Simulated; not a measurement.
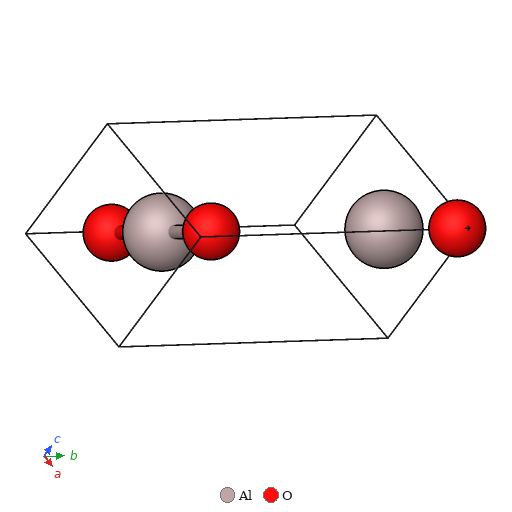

System: Al₂O₃, space group R3m (No. 160). The picture shows the cell.

Input of the run:
```
crystal:
  lattice:
    - [1.5013377289, 0.8667977419, 5.7799357912]
    - [-1.5013377289, 0.8667977419, 5.7799357912]
    - [0.0, -1.7335954839, 5.7799357912]
  atoms:
    - { symbol: Al, position: [0.8069538423, 0.8069538423, 0.8069538423] }
    - { symbol: Al, position: [0.3066867293, 0.3066867293, 0.3066867293] }
    - { symbol: O, position: [0.9719399464, 0.9719399464, 0.9719399464] }
    - { symbol: O, position: [0.41786818, 0.41786818, 0.41786818] }
    - { symbol: O, position: [0.1935502821, 0.1935502821, 0.1935502821] }
kpoints:
  mp_grid: { grid: [8, 8, 8] }
hamiltonian:
  xc: r2scan
scf:
  occupations: { method: fixed }
dielectric: {}
```

Command:
```bash
dft run input.yaml --threads 4 --pin off --max-ram 6451MiB --backend cpu --events-out ev --progress --plain --runs-dir out
```

How it was computed, with an electronic-structure code: Born effective charges by linear response at the zone centre, in units of the proton charge, Cartesian axes of the given cell; DFT, r2SCAN, plane waves, PAW. Level: r2SCAN, no spin polarisation.

- periodic directions: 3
- potentials: PAW
- wave cutoff: 500 eV
- k mesh: 8×8×8

Describe the result: the mean Born effective charge of each atom. The cases: Al 1; Al 2; O 1; O 2; O 3.

The largest in size is that of Al 1, 2.96 e, and the charges add up to 0.00 e. Al 2 is the most anisotropic: its diagonal components run from 2.66 to 3.24 e.

```json
{"atom": "Al 1", "mean Born effective charge (e)": "2.96", "Born charge xx (e)": "3.138", "Born charge zz (e)": "2.608"}
{"atom": "Al 2", "mean Born effective charge (e)": "2.86", "Born charge xx (e)": "2.664", "Born charge zz (e)": "3.240"}
{"atom": "O 1", "mean Born effective charge (e)": "-1.88", "Born charge xx (e)": "-1.990", "Born charge zz (e)": "-1.666"}
{"atom": "O 2", "mean Born effective charge (e)": "-1.97", "Born charge xx (e)": "-1.912", "Born charge zz (e)": "-2.091"}
{"atom": "O 3", "mean Born effective charge (e)": "-1.96", "Born charge xx (e)": "-1.900", "Born charge zz (e)": "-2.091"}
```

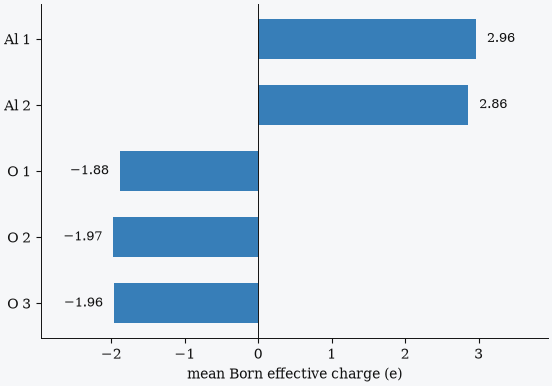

Timing: the run behind this (5 atoms in its input) took 55 s on 4 threads of Intel Xeon 6975P-C (Granite Rapids), with a peak memory of 1.9 GiB. The host was shared with other jobs. The program was a development build.
